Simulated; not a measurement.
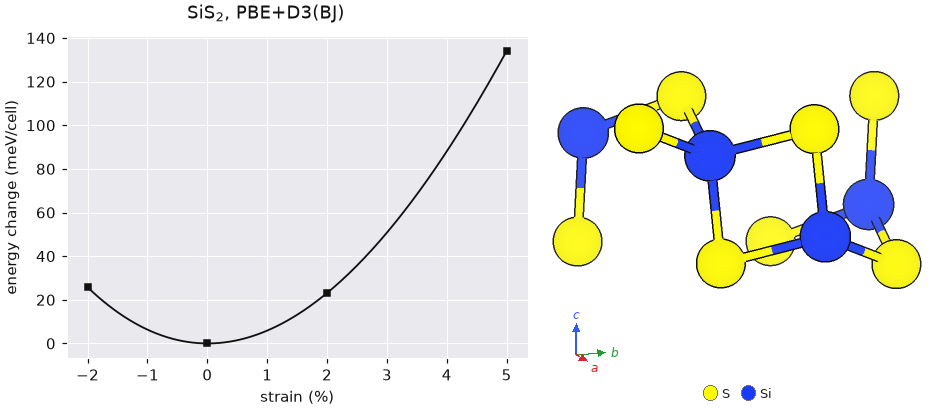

The picture above shows the energy change against strain for SiS₂ (a slab or sheet, periodic in two directions). The slab (repeated in the plane, vacuum cut away) is drawn beside the plot.

Structure:
```yaml
crystal:
  lattice:
    - [5.87300, 0.00000, 0.00000]
    - [0.00000, 7.61690, 0.00000]
    - [0.00000, 0.00000, 32.14500]
  atoms:
    - { symbol: S, position: [0.18111, 0.63699, 0.45042] }
    - { symbol: S, position: [0.68111, 0.86301, 0.45042] }
    - { symbol: S, position: [0.20483, 0.11361, 0.45782] }
    - { symbol: S, position: [0.70483, 0.38639, 0.45782] }
    - { symbol: Si, position: [0.34321, 0.86407, 0.47595] }
    - { symbol: Si, position: [0.84321, 0.63593, 0.47595] }
    - { symbol: Si, position: [0.67344, 0.36407, 0.52405] }
    - { symbol: Si, position: [0.17344, 0.13593, 0.52405] }
    - { symbol: S, position: [0.81182, 0.61361, 0.54218] }
    - { symbol: S, position: [0.31182, 0.88639, 0.54218] }
    - { symbol: S, position: [0.83554, 0.13699, 0.54958] }
    - { symbol: S, position: [0.33554, 0.36301, 0.54958] }
```

Method: a free-standing sheet under strain in its plane, atoms relaxed at each strain, energy counts from the given unstrained cell, the sheet is isolated along c, plane waves with PAW datasets, Γ-centred k mesh. Level: PBE with D3(BJ), no spin polarisation.

- wave cutoff: 420 eV
- k mesh: 4×4×1
- occupations: Gaussian
- smearing width: 0.02 eV
- boundary: isolated
- strain kind: along x

> Does the undistorted structure sit at the bottom of the curve?

Yes: the energy rises on both sides of the starting structure, which is therefore a minimum along this path.

Keep in mind: xc potential rough in thin density.

Wall time of the runs with 12 atoms in the input: PBE+D3(BJ) relaxation (3 runs), 69 to 93 s each; PBE+D3(BJ) cell relaxation, 93 s. They ran on 2 threads (processor not recorded). Launch command: `dft run input.yaml --threads 2 --pin off --max-ram 6144MiB --backend cpu --events-out ev --progress --plain --runs-dir out`. Each time covers all that its run computed. The program was a development build.
